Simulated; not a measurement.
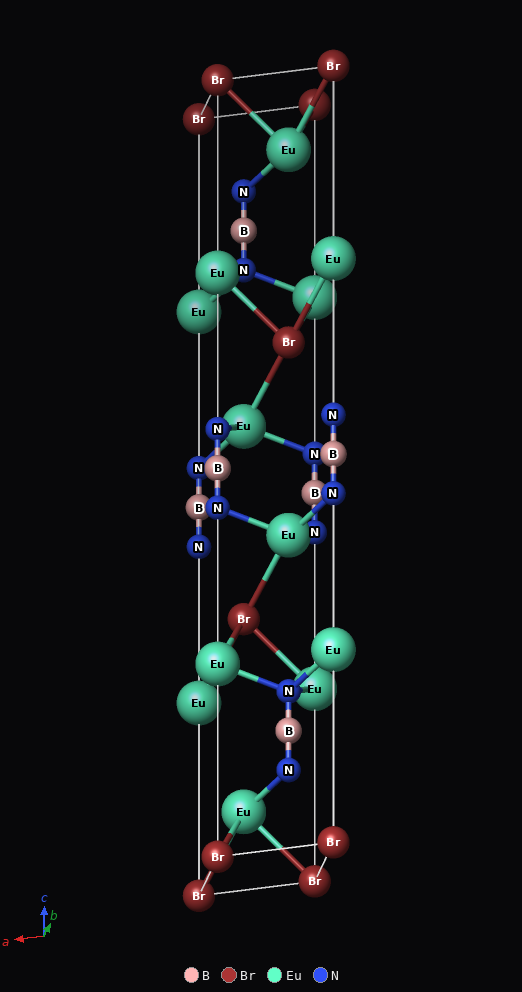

Ball-and-stick representation of a periodic structure, projected from a general direction. Thin lines show the conventional unit cell, with boundary atoms drawn in all their periodic places.

Edges and angles: a = 4.073 Å, b = 4.073 Å, c = 26.835 Å, α = 90.00°, β = 90.00°, γ = 120.00°.

Bonds are drawn for B–N up to 1.80 Å, Br–Eu up to 4.13 Å, Eu–N up to 3.14 Å (cut-off distances).

The composition is Eu2BBrN2.

Question: To which lattice type does it belong?

Answer: Rhombohedral (trigonal R) lattice; the crystal system is trigonal.

Question: Give the coordination environment of B.

Answer: Two N in a linear arrangement at about 1.4 Å.

Question: Describe the connectivity.

Answer: The bonds build a three-dimensional framework.

Source of the structure: a structure listed in the Materials Project. Earlier steps of the study, as a rule a relaxation of our own, may have changed the cell and positions, so they can lie some per cent off the listed ones. It was run through an electronic-structure code as a DFT input.

Cost: the PBEsol single point behind this (6 atoms in its input) took 7 s of wall time on 8 threads of Arm Neoverse V1, with a peak memory of 0.81 GiB. The command was `dft run input.yaml --threads 8 --pin off --max-ram 14336MiB --backend cpu --events-out ev --progress --plain --runs-dir out`. The host was shared, and the program was a development build.
